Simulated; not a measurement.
```
CELL_PARAMETERS angstrom
8.68795 0.00000 0.00000
0.00000 -5.38087 0.00000
0.00000 0.00000 -4.75001
ATOMIC_POSITIONS crystal
Si 0.17282 0.84120 0.72330
Si 0.67282 0.34120 0.72330
Si 0.32718 0.65880 0.22330
Si 0.82718 0.15880 0.22330
Si 0.32718 0.34120 0.72330
Si 0.82718 0.84120 0.72330
Si 0.17282 0.15880 0.22330
Si 0.67282 0.65880 0.22330
N 0.20297 0.87069 0.36908
N 0.70297 0.37069 0.36908
N 0.29703 0.62931 0.86908
N 0.79703 0.12931 0.86908
N 0.29703 0.37069 0.36908
N 0.79703 0.87069 0.36908
N 0.20297 0.12931 0.86908
N 0.70297 0.62931 0.86908
O 0.00000 0.74611 0.79923
O 0.50000 0.24611 0.79923
O 0.00000 0.25389 0.29923
O 0.50000 0.75389 0.29923
```

Space group Cmc2₁; computed pressure about 11 GPa in this cell.

Method: DFT, PBE, plane-wave PAW, default files, scalar-relativistic, frozen cores.

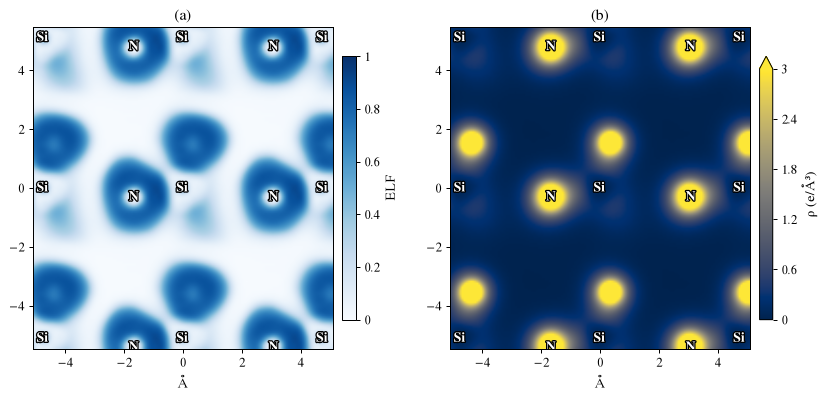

Si2N2O. (a) electron localisation function; (b) valence pseudo-density on the (110) plane of the conventional cell.

Core electrons are frozen (PAW), and the valence fields are smoothed inside the atomic spheres.

Describe what can be read from this map.

Answer.
- The plane passes through Si and N nuclei.
- Atoms just off the plane (O, 0.4 Å away) can leave unmarked features too.
- Si–N (1.71 Å): the density is about 1.1 e/Å³ at the midpoint; the ELF peaks at about 0.90 between the atoms: a shared but strongly polarised pair.
- Between the atoms the lowest density in this plane is 0.009 e/Å³.
- The ELF also peaks beside N and O, away from the bonds: lone-pair regions.

Metal or insulator at this level of theory?

Answer. It is gapped, with a Kohn–Sham gap of 5.5 eV on the k-point mesh, an upper bound to the gap of this method.

Run time: the run behind this (10 atoms in its input) took 26 s on 4 threads of Intel Xeon 6975P-C (Granite Rapids), with a peak memory of 0.57 GiB. Launch command: `dft run input.yaml --threads 4 --pin off --max-ram 8192MiB --backend cpu --events-out ev --progress --plain --runs-dir out`. The host was shared, so the time is rough. The program was a development build.
